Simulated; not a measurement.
System: ZrPbO₃, space group Pm-3m (No. 221).

Starting cell:
```yaml
crystal:
  lattice:
    - [0.00000, -4.14129, 0.00000]
    - [0.00000, 0.00000, -4.14129]
    - [12.42386, 0.00000, 0.00000]
  atoms:
    - { symbol: Zr, position: [0.00000, 0.00000, 0.24998] }
    - { symbol: Zr, position: [0.00000, 0.00000, 0.58332] }
    - { symbol: Zr, position: [0.00000, 0.00000, 0.91665] }
    - { symbol: Pb, position: [0.50000, 0.50000, 0.08332] }
    - { symbol: Pb, position: [0.50000, 0.50000, 0.41665] }
    - { symbol: Pb, position: [0.50000, 0.50000, 0.74998] }
    - { symbol: O, position: [0.00000, 0.00000, 0.08332] }
    - { symbol: O, position: [0.00000, 0.00000, 0.41665] }
    - { symbol: O, position: [0.00000, 0.00000, 0.74998] }
    - { symbol: O, position: [0.00000, 0.50000, 0.24998] }
    - { symbol: O, position: [0.00000, 0.50000, 0.58332] }
    - { symbol: O, position: [0.00000, 0.50000, 0.91665] }
    - { symbol: O, position: [0.50000, 0.00000, 0.24998] }
    - { symbol: O, position: [0.50000, 0.00000, 0.58332] }
    - { symbol: O, position: [0.50000, 0.00000, 0.91665] }
```

Method: rigid slide of a crystal across a plane by tilting cell vector c, one fault a cell, unrelaxed, by plane-wave density functional theory with PAW datasets, free energies less that of the undisturbed cell; scalar-relativistic. Level: PBEsol, no spin polarisation.

wave cutoff 420 eV; k mesh 7×7×3; occupations Gaussian; smearing width 0.05 eV; k shift (0, 0, 0) (mesh steps); start relaxed; height of the cut 0 (fraction of cell vector c); slip vector (1, 0) (multiples of cell vectors a and b).

The points at slip 0.6, 0.7, 0.8 and 0.9 follow from computed ones by symmetry.

Describe the result: the fault energy and shear traction against slip. The slip takes the values 0.0, 0.1, 0.2, 0.3, 0.4, 0.5, 0.6, 0.7, 0.8, 0.9.

The highest fault energy among the points, a lower bound to the barrier to rigid slip along this vector, is 4110 mJ/m² at slip 0.5; no local minimum, hence no metastable fault, shows among the points. The shear traction goes from 0.00 GPa at slip 0.0 to −11.11 GPa at 0.9, not monotonically, with a high of 34.08 GPa at 0.3 and a low of −34.08 GPa at 0.7. The spacing at cut is 2.07 Å.

| slip (fraction of the slip vector) | fault energy (mJ/m²) | shear traction (GPa) |
| --- | --- | --- |
| 0.0 | 0.0 | 0.00 |
| 0.1 | 218.4 | 11.11 |
| 0.2 | 969.1 | 25.26 |
| 0.3 | 2239.1 | 34.08 |
| 0.4 | 3546.5 | 25.51 |
| 0.5 | 4108.4 | 0.00 |
| 0.6 | 3546.5 | −25.51 |
| 0.7 | 2239.1 | −34.08 |
| 0.8 | 969.1 | −25.26 |
| 0.9 | 218.4 | −11.11 |

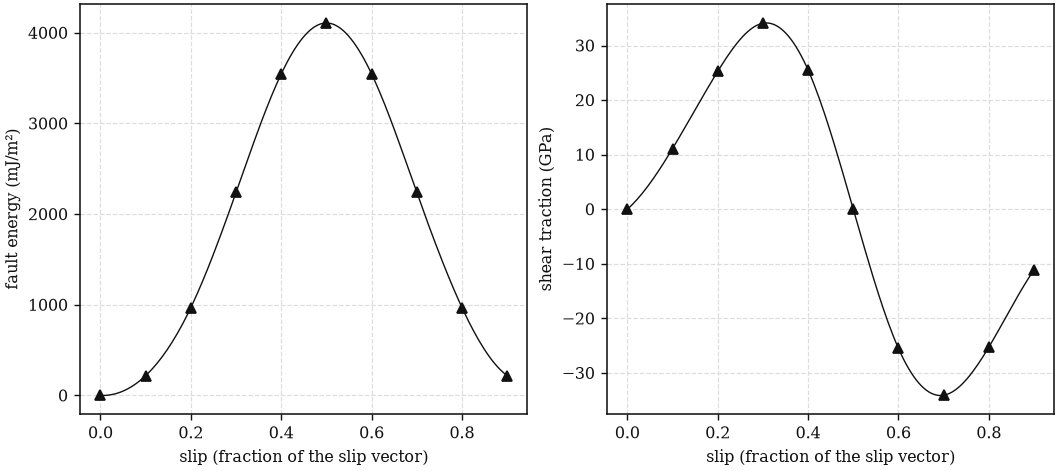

Caveats: odd k mesh can miss points on the zone edge.

Run times: 6 of the runs behind this (PBEsol single point; inputs of 15 atoms) took 7.4 to 24 s of wall time each (median 17 s), on 2 threads of Intel Xeon 6975P-C (Granite Rapids). Launch command: `dft run input.yaml --threads 2 --pin off --max-ram 5120MiB --backend cpu --events-out ev --progress --plain --runs-dir out`. The hosts were shared, and the program was a development build.
